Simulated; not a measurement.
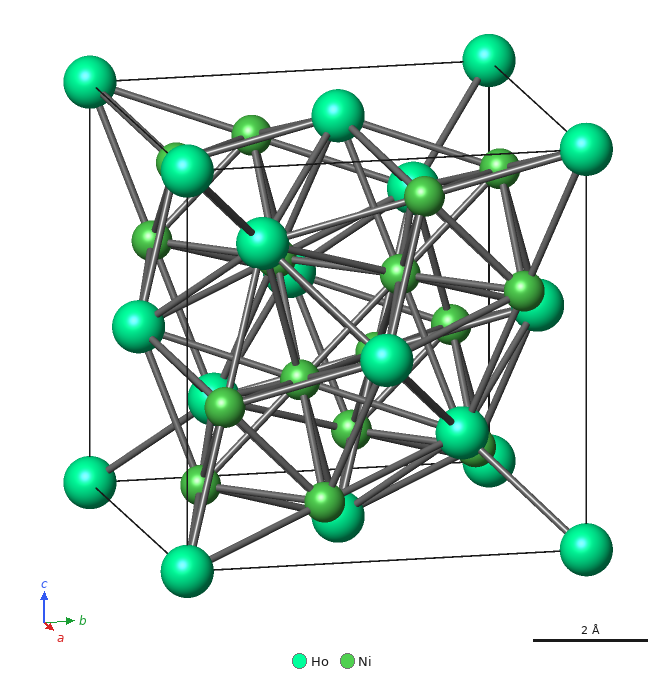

Ball-and-stick drawing of the structure, looking slightly off an axis. The lines enclose the conventional unit cell; boundary atoms appear with their images.

The lattice constants are a = 7.220 Å, b = 7.220 Å, c = 7.220 Å, α = 90.00°, β = 90.00°, γ = 90.00°.

Bonds shown: Ho–Ho up to 3.43 Å, Ho–Ni up to 3.35 Å, Ni–Ni up to 2.86 Å (cut-off distances).

The composition is HoNi₂.

Give the crystal system and centring.

Answer. Face-centred cubic.

Space group?

Answer. Fd-3m (No. 227), with Ho on 8a and Ni on 16d.

Which textbook structure type do you recognise?

Answer. Cubic Laves phase (C15, MgCu₂ type).

What are the neighbours of Ni?

Answer. Six Ho and six Ni (about 3.0 Å to Ho, 2.6 Å to Ni).

Describe the bonded network.

Answer. The bonds build a three-dimensional framework.

About the cell: it is a structure as deposited in the Crystallography Open Database, scaled to 103.8 % of the listed volume, and it is unrelaxed. It was the input of a calculation with the program.

Timing: the run behind this (6 atoms in its input) needed 6.4 min of wall time on one thread (processor not recorded). The program was a development build.
